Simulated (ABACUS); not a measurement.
**ZrSiO$_{4}$: single-point calculation at one volume of an equation of state (part 3 of 3)**

The same run, continued: ZrSiO$_{4}$ (I4₁/amd, 12 atoms in the cell); Kohn-Sham DFT of a periodic cell, PBE, PseudoDojo NC SR 0.4.1 PBE standard, no spin polarisation (ABACUS 3.10.1); cutoff 1142.88 eV, 6×6×6 k-mesh, fermi-dirac of 0.05 eV. The structure derives from an entry of the Crystallography Open Database. It belongs to a series of runs on one base structure; here: volume scaled by 1.04.

Geometry of the input (Å; fractional positions):
```
-3.3470  3.3470  3.0304
3.3470  -3.3470  3.0304
3.3470  3.3470  -3.0304
Zr 0.0000  0.0000  0.0000
Zr 0.7500  0.2500  0.5000
Si 0.5000  0.5000  0.0000
Si 0.2500  0.7500  0.5000
O  0.6797  0.4958  0.8161
O  0.2458  0.9297  0.3161
O  0.6797  0.8636  0.1839
O  0.6136  0.9297  0.6839
O  0.0703  0.3864  0.3161
O  0.5042  0.3203  0.1839
O  0.0703  0.7542  0.6839
O  0.1364  0.3203  0.8161
```

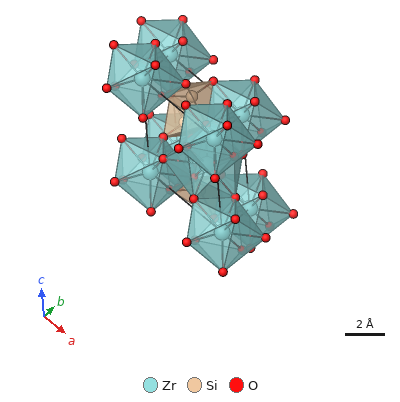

**Figure 1.** The structure (polyhedral view of the cell of the calculation, seen slightly off an axis; polyhedra are completed across the faces of the cell).

### Standard output, continued
```
 -------------------------------------------
 START CHARGE      : atomic
 ITER       ETOT/eV          EDIFF/eV         DRHO     TIME/s
 DA1     -6.58624770e+03   0.00000000e+00   3.5399e+00  10.04
 DA2     -6.59582986e+03  -9.58215799e+00   3.0169e+00   7.85
 DA3     -6.60512677e+03  -9.29690273e+00   8.6776e-02   6.37
 DA4     -6.60540094e+03  -2.74171851e-01   3.8845e-03   6.81
 DA5     -6.60540937e+03  -8.43653073e-03   1.1526e-03   7.96
 DA6     -6.60541133e+03  -1.96021120e-03   4.1849e-05   5.83
 DA7     -6.60541155e+03  -2.16485319e-04   6.0266e-06   8.26
 DA8     -6.60541158e+03  -2.81458466e-05   1.8556e-06   7.93
 DA9     -6.60541158e+03  -2.91212377e-06   6.8848e-08   5.68
 DA10    -6.60541158e+03  -3.01145854e-07   1.7827e-09   7.89
----------------------------------------------------------------
 TOTAL-STRESS (KBAR)
----------------------------------------------------------------
       -25.9462360036         0.0000000000        -0.0000000000
         0.0000000000       -25.9462360036         0.0000000000
         0.0000000000         0.0000000000       -38.4694626195
----------------------------------------------------------------
 TOTAL-PRESSURE: -30.120645 KBAR
```
